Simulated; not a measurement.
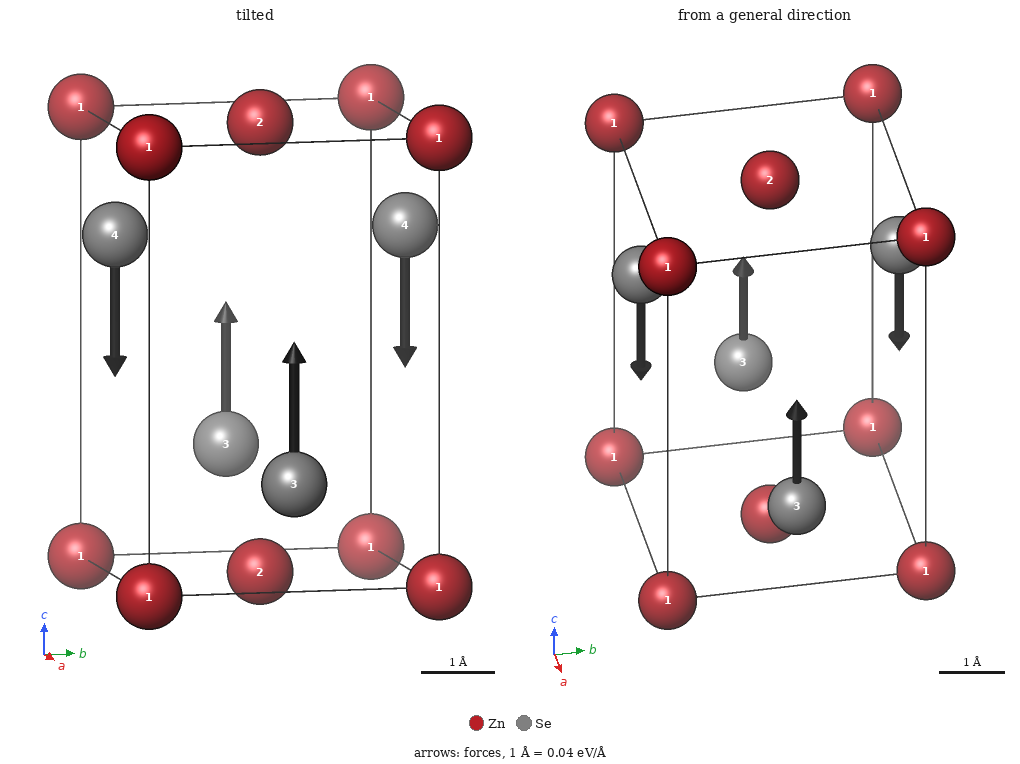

The structure above is drawn in spheres-only style and viewed slightly off an axis and from a general direction. The edges of the simulation cell are marked. The arrows are the computed forces on the atoms.

System: ZnSe. Electronic-structure method: unnamed code, DFT PBE, scalar-relativistic, plane waves, PAW. Parameters: wavefunction cutoff 420 eV, an 8×8×6 k-point mesh, Gaussian smearing of 0.02 eV, no spin polarisation.

### Judging by the arrows, is the geometry relaxed?

No. The atoms still feel forces of up to about 0.062 eV/Å, above a usual threshold of 0.01 to 0.03 eV/Å.

### Which atom has the biggest force on it?

Se3 and Se4, about 0.062 eV/Å.

The cell started as a structure listed in the Materials Project. The cell was then strained or its atoms displaced on purpose. The program was used for an electronic-structure calculation on it.

The PBE single point behind this (4 atoms in its input) took 28 s (wall time) on one thread (processor not recorded). The command was `dft run input.yaml --threads 1 --pin off --max-ram 1331MiB --backend cpu --events-out ev --progress --plain --runs-dir out`. The program was a development build.
